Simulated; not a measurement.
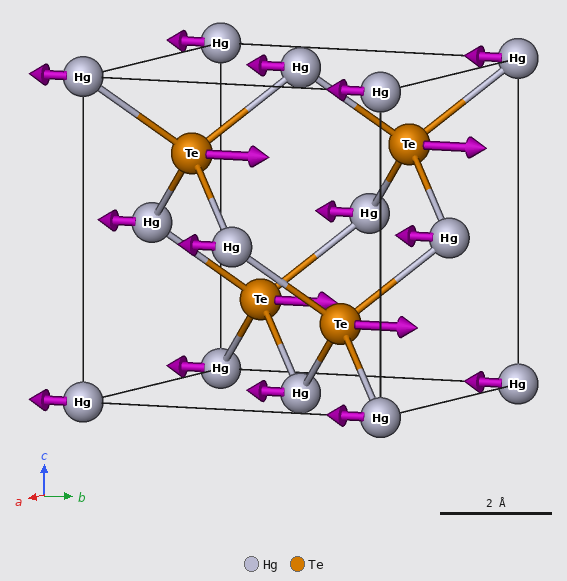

The lowest optical mode of crystalline HgTe relaxed at 25 GPa, space group F-43m (No. 216), at the zone centre. The purple arrows give the relative displacements of the atoms. The picture is a ball-and-stick view of the conventional cell (4 times the calculation's cell), seen from a free direction. Lengths and directions refer to the drawn axes.

The calculation used DFT PBEsol, scalar-relativistic, plane waves, PAW. Settings: plane-wave cutoff 420 eV; k-point mesh 12 × 12 × 12; occupations fermi dirac; smearing width 0.15 eV; target pressure 25 GPa; no spin polarisation.

The frequencies depend somewhat on the k-mesh and the smearing.

> Is the structure stable against all modes at this point?

Yes: this softest mode has a real frequency, and so have all others here. That speaks for this wave vector alone: the rest of the zone isn't judged here. This is the T₂ mode (triply degenerate; one member of the set is drawn) at 192 cm⁻¹, the only optical level, infrared- and Raman-active by symmetry. The Te sublattice moves against the Hg sublattice, along b; the kinetic energy is shared as Te 61 %, Hg 39 %. In this calculation the crystal has no gap, so free carriers would screen its infrared response.

The PBEsol phonon run behind this needed 39 s of wall time on one thread of Intel Xeon Platinum 8488C (Sapphire Rapids), with a peak memory of 0.84 GiB. Command: `dft run input.yaml --threads 1 --pin off --max-ram 3072MiB --backend cpu --events-out ev --progress --plain --runs-dir out`. The host was shared, so the time is rough. The program was a development build.
